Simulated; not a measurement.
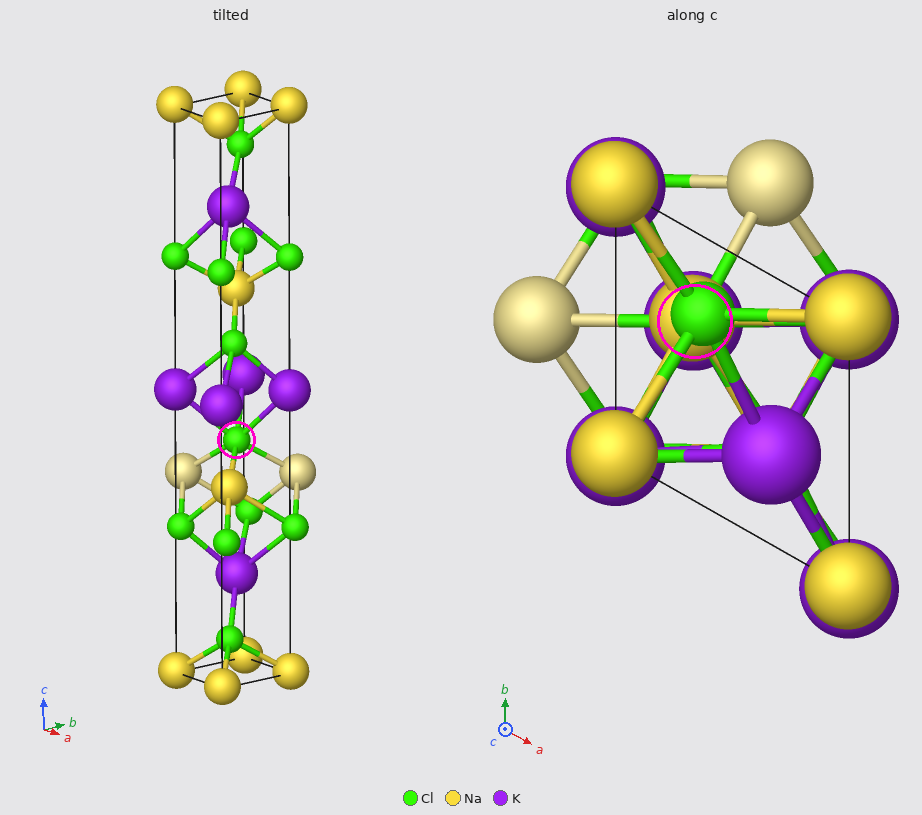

Structure drawing (ball-and-stick), viewed slightly off an axis and along the c axis. The lines enclose the drawn cell (a repeat of the simulation cell); boundary atoms appear with their images. The neighbours of the ringed atom that lie outside the box are added in fainter colours.

Size of the cell: a = 4.03 Å, b = 4.04 Å, c = 20.18 Å, α = 89.27°, β = 90.44°, γ = 119.60°.

Contacts drawn as bonds: Cl–K up to 3.70 Å, Cl–Na up to 3.35 Å (cut-off distances).

Q: Which compound is drawn?

A: KNaCl₂. The cell holds 3 K, 3 Na, 6 Cl, counting shared atoms by their share.

Q: One atom is circled. What is it, and what surrounds it?

A: It is a chlorine atom, bonded to three K and three Na in a distorted octahedral arrangement (about 3.1 Å to K, 2.6 to 2.7 Å to Na).

Q: What is the topology of the bonding, in broad terms?

A: The bonds build a three-dimensional framework.

Q: From which higher-symmetry structure does this one deviate slightly?

A: It is a distorted form of a rhombohedral (trigonal R) structure, space group R-3m (No. 166) within 0.45 Å: α-NaFeO₂ type.

Its origin is a structure listed in the Materials Project. The cell was then strained or its atoms displaced on purpose. It was run through an electronic-structure code as a DFT input.

At this level of theory the cell isn't at rest (compressed, at 4 GPa), so its distances can differ from those at equilibrium, the more so the softer the solid.

Run time: the PBE single point behind this (4 atoms in its input) needed 9.6 s (wall time) on one thread (processor not recorded). The program was a development build.
